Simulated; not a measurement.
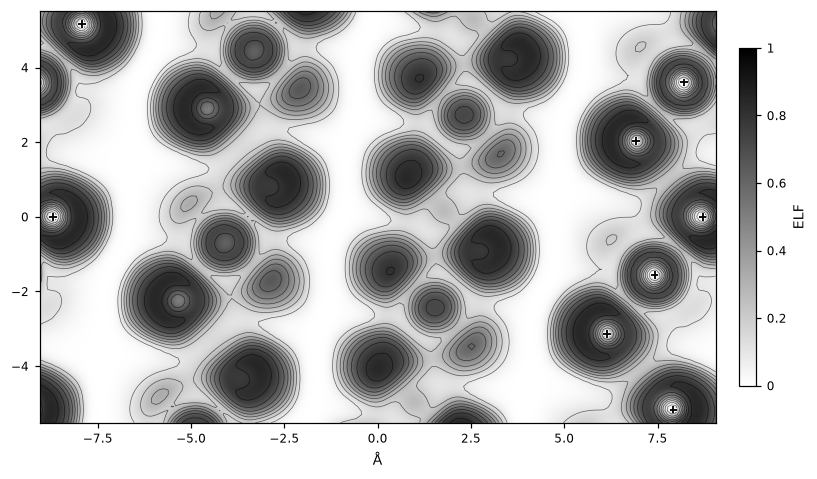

The electron localisation function on a plane through atoms (crosses mark nuclei in the plane).

Theory: DFT PBE, scalar-relativistic, plane waves, PAW.

Candidates:
A. WN2, a = 3.02 Å, b = 3.02 Å, c = 17.15 Å, α = 90.00°, β = 90.00°, γ = 120.00°. Space group R-3m.
B. Si2W (slab), a = 4.57 Å, b = 4.55 Å, c = 24.13 Å, α = 90.00°, β = 90.00°, γ = 120.13°. 
C. Ta (slab), a = 3.32 Å, b = 3.32 Å, c = 24.96 Å, α = 90.00°, β = 90.00°, γ = 90.00°. Not relaxed (largest force component 1.2 eV/Å); computed without spin polarisation.

> Which candidate gave the map?

Candidate A: WN2 on the (111) plane of the conventional cell, which holds W and N. W–N (2.03 Å): the ELF peaks at about 0.80 in the valence shell of N, 0.6 Å from its nucleus, and drops to about 0.25 between the two atoms.

Run times: 3 timed runs behind this (PBE single point; inputs of 3 to 15 atoms) took 6 s to 2.4 min of wall time each, on 2 to 4 threads of Arm Neoverse V1. The hosts were shared, so the times are rough. The program was a development build.
